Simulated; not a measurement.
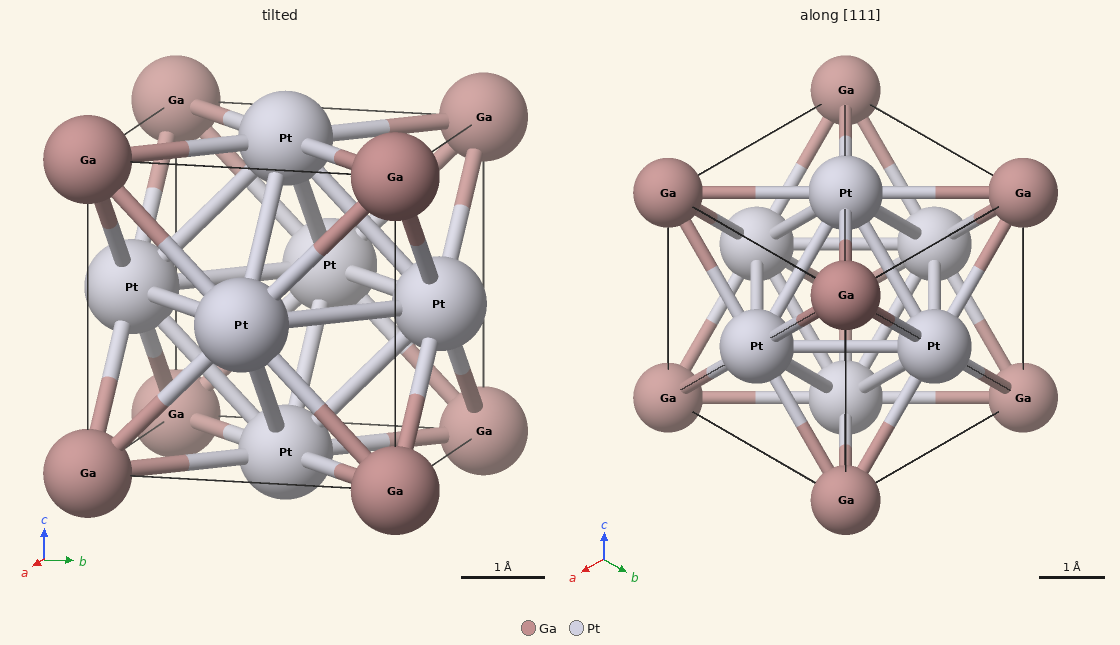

A ball-and-stick rendering, viewed slightly off an axis and along [111]. Thin lines show the conventional unit cell, with boundary atoms drawn in all their periodic places. Cell: a = 3.864 Å, b = 3.864 Å, c = 3.864 Å, α = 90.00°, β = 90.00°, γ = 90.00°.

- The stoichiometry is GaPt₃.
- The symmetry is that of Pm-3m (No. 221), on a primitive cubic lattice.
- Its structure type: Cu₃Au (L1₂) type.
- Counting shared atoms by their share gives 1 Ga, 3 Pt, or 4 atoms.
- About every Ga there are twelve Pt in a cuboctahedral arrangement at about 2.7 Å. Pt is surrounded by eight Pt and four Ga in a cuboctahedral arrangement (about 2.7 Å to Pt, 2.7 Å to Ga).
- The bonds build a three-dimensional framework.

The model was built from a structure listed in the Materials Project. Earlier steps of the study may have refined or changed the cell and positions. A calculation with the program used it as input.

Time and hardware: the LDA single point behind this (4 atoms in its input) took 16 s of wall time on one thread (processor not recorded). The program was a development build.
